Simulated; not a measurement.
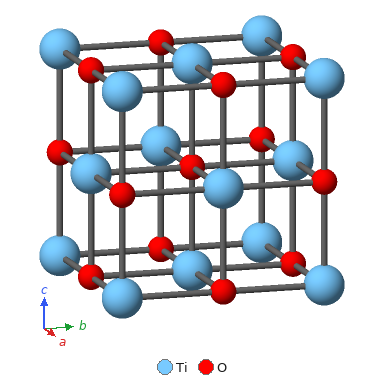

System: TiO, space group Fm-3m (No. 225). The picture shows the conventional cell.

The given structure:
```yaml
crystal:
  lattice:
    - [0.00000, 2.14069, 2.14069]
    - [2.14069, 0.00000, 2.14069]
    - [2.14069, 2.14069, 0.00000]
  atoms:
    - { symbol: Ti, position: [0.00000, 0.00000, 0.00000] }
    - { symbol: O, position: [0.50000, 0.50000, 0.50000] }
```

One of the inputs:
```
crystal:
  lattice:
    - [0.0, 2.119063569, 2.119063569]
    - [2.119063569, 0.0, 2.119063569]
    - [2.119063569, 2.119063569, 0.0]
  atoms:
    - { symbol: Ti, position: [0.0, 0.0, 0.0] }
    - { symbol: O, position: [0.5, 0.5, 0.5] }
basis:
  ecutwfc: 420
kpoints:
  mp_grid: { grid: [16, 16, 16] }
hamiltonian:
  xc: pbe
scf:
  occupations: { method: gaussian, width: 0.1 }
output:
  forces: true
  stress: true
  eigenvalues: true
```

Launched with:
```bash
dft run input.yaml --threads 1 --pin off --max-ram 2560MiB --backend cpu --events-out ev --progress --plain --runs-dir out
```

Method: third-order Birch-Murnaghan fit to density functional energies at scaled volumes of the given relaxed cell, shape and atoms relaxed at each volume (as far as symmetry leaves them free); energies count from the fitted minimum; plane waves with PAW datasets, Γ-centred k mesh. Level: PBE, no spin polarisation.

- wave cutoff: 420 eV
- k mesh: 16×16×16
- occupations: Gaussian
- smearing width: 0.1 eV

Predict the energy above the minimum and pressure against volume. The volume takes the values 8.633, 8.927, 9.221, 9.516, 9.810, 10.104, 10.398, 10.791 Å³/atom.

A third-order Birch–Murnaghan fit gives V0 = 9.81 Å³/atom, B0 = 222 GPa and B′ = 4.4. The energy above the minimum is 122.7 meV/atom at volume 8.633 Å³/atom and 57.5 meV/atom at 10.791 Å³/atom; the lowest computed point is at volume 9.810 Å³/atom (0.0 meV/atom), in a single well. The pressure falls from 37.65 GPa at volume 8.633 Å³/atom to −17.12 GPa at 10.791 Å³/atom, and changes sign near 9.81 Å³/atom. The solid is metallic at every point.

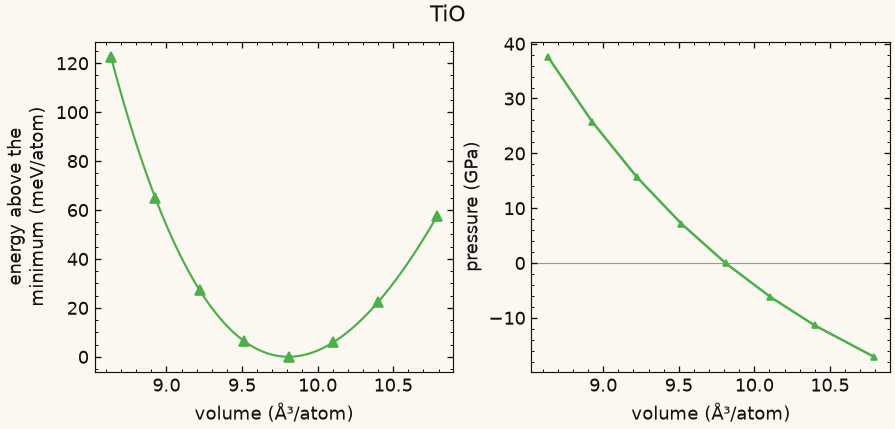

Caveats: no spin polarisation, a magnetic state may lie lower.

Wall times with 2 atoms in the input, where recorded: PBE single point (7 runs), 1.2 to 2.1 s each; PBE cell relaxation, 7.6 s. They ran on one thread of Intel Xeon 6975P-C (Granite Rapids). Each time covers all that its run computed. The hosts were shared with other jobs. The program was a development build.
